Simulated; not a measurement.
System: Ba₃PbO, space group Pm-3m (No. 221).

The given structure:
```xyz
5
Lattice="5.4590 0.0000 0.0000 0.0000 5.4590 0.0000 0.0000 0.0000 5.4590" Properties=species:S:1:pos:R:3 pbc="T T T"
Ba    0.0000    2.7295    2.7295
Ba    2.7295    0.0000    2.7295
Ba    2.7295    2.7295    0.0000
Pb    0.0000    0.0000    0.0000
O     2.7295    2.7295    2.7295
```

Computed with an electronic-structure code: one atom of a crystal moved over a plane, all else fixed, by plane-wave density functional theory with PAW datasets, free energies less that of the undisturbed cell. Level: PBEsol, no spin polarisation.

- wave cutoff: 420 eV
- k mesh: 10×10×10
- occupations: Gaussian
- smearing width: 0.15 eV
- k shift: (0, 0, 0) (mesh steps)
- start: as given
- moved atom: 5
- direction 1: (0.7071, 0.7071, 0) (Cartesian unit vector)
- direction 2: (0, 0, 1) (Cartesian unit vector)

Describe the result: the map of the energy change over displacement d2 and displacement d1. The grid: displacement d2 −0.2, −0.1, 0, 0.1, 0.2 Å; displacement d1 −0.2, −0.1, 0, 0.1, 0.2 Å.

At the origin the energy is lower than all eight neighbouring grid points, so a minimum lies at or close to the given structure. The energy change is least, 0.0000 eV/cell, at displacement d2 of 0 Å and displacement d1 of 0 Å, and largest, 0.0527 eV/cell, at displacement d2 of −0.2 Å and displacement d1 of −0.2 Å (and at equivalent points).

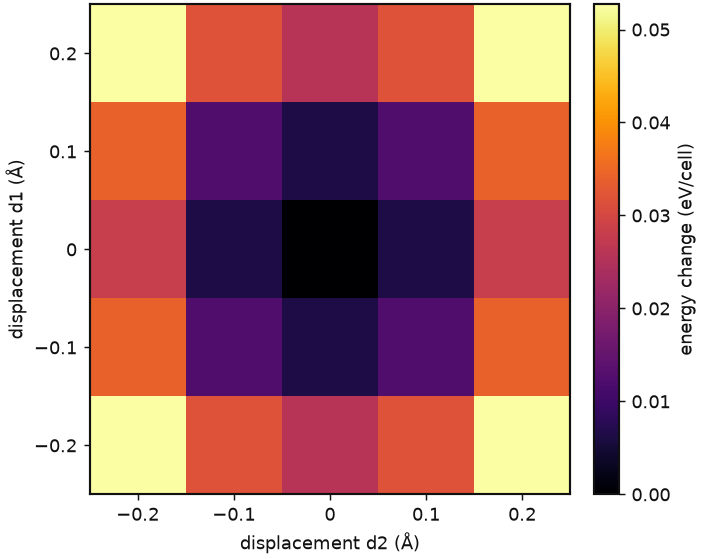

Caveats: reference crystal is not relaxed.

Timing: 9 of the runs behind this (PBEsol single point; inputs of 5 atoms) took 23 s to 2.5 min of wall time each (median 96 s), on one thread of Arm Neoverse V2. Launch command: `dft run input.yaml --threads 1 --pin off --max-ram 2560MiB --backend cpu --events-out ev --progress --plain --runs-dir out`. The hosts were shared, and the program was a development build.
